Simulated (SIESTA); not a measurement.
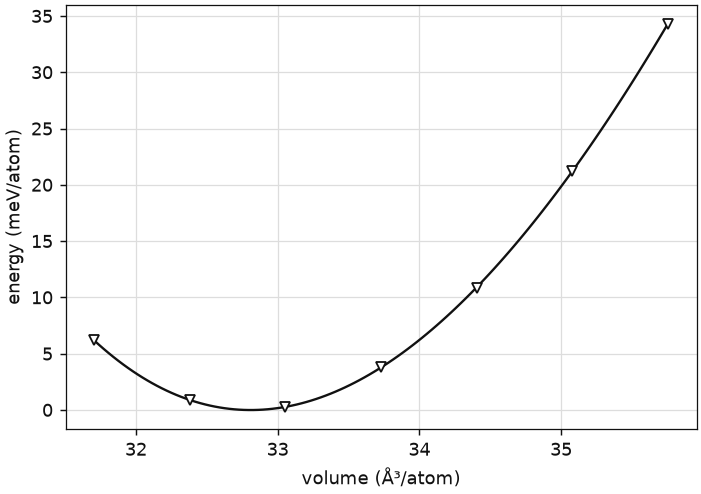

The figure shows the energy against volume.

How it was computed, with SIESTA 5.4.2: DFT in numerical atomic orbitals with pseudopotentials, no spin polarisation; energies at scaled volumes of the given cell, shape and fractions fixed, counted from the fit's minimum, third-order Birch-Murnaghan fit. Level: LDA.

For which of these solids was it computed?
A. Si, P6_3/mmc (No. 194)
B. SiMo₃, Pm-3n (No. 223)
C. TePb, Fm-3m (No. 225)

C, TePb: energy from 0.27 meV/atom to 34.27 meV/atom, V0 32.81 Å³/atom, B0 49.7 GPa. The others give: Si, energy from 0.44 meV/atom to 26.97 meV/atom, V0 19.89 Å³/atom, B0 93.8 GPa; SiMo₃, energy from 0.32 meV/atom to 34.24 meV/atom, V0 14.39 Å³/atom, B0 270 GPa.

For Si, limits of the calculation: mulliken charges of long orbitals; the atomic fractions, and in a volume scan the shape, are frozen while scaling, which makes layered, chain and framework solids too stiff.

For SiMo₃, limits of the calculation: mulliken charges of long orbitals.

For TePb, limits of the calculation: mulliken charges of long orbitals; spin-orbit coupling left out, heavy elements.

Time and hardware: 3 timed runs behind this (LDA equation of state; inputs of 2 to 8 atoms) took 4.1 to 33 min of wall time each, on one thread of various Arm Neoverse and Intel Xeon processors. The hosts were shared, so the times are rough.
